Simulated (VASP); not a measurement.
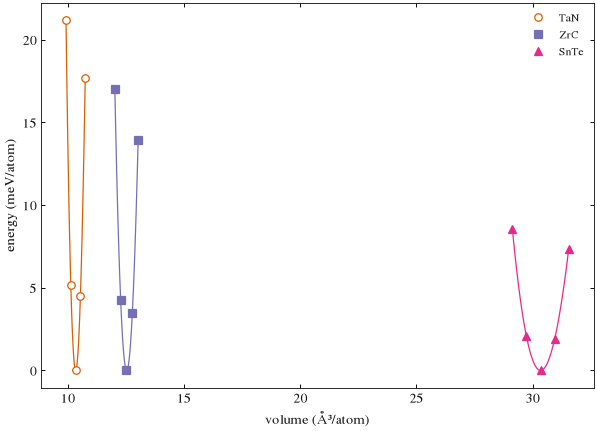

Plotted: energy against volume, with one curve for each compound, for SnTe, TaN and ZrC (all in space group Fm-3m (No. 225)).

How it was computed, with VASP 6.6.1: plane-wave DFT, no spin polarisation; energies at scaled volumes of the given cell, shape and fractions fixed, counted from the fit's minimum, third-order Birch-Murnaghan fit. Level: LDA.

- potentials: VASP PAW LDA potentials, recommended
- wave cutoff: 520 eV

Settings that differ: TaN: k mesh 8×8×8, occupations Fermi–Dirac, smearing width 0.05 eV; ZrC: k mesh 8×8×8, occupations Fermi–Dirac, smearing width 0.05 eV; SnTe: k mesh 6×6×6, occupations Gaussian, smearing width 0.02 eV.

Order the curves by fitted equilibrium volume, smallest first.

TaN 10.342, ZrC 12.537, SnTe 30.347 Å³/atom.

Order the curves by fitted bulk modulus, smallest first.

SnTe 52.4, ZrC 245.7, TaN 374.4 GPa.

Timing: 18 timed runs behind this (LDA equation of state; inputs of 2 atoms) took 4.4 to 79 s of wall time each (median 7.1 s), on one MPI rank of various Intel Xeon processors. Launch command: `mpirun -np 1 vasp_std > vasp.out`. The hosts were shared, so the times are rough.
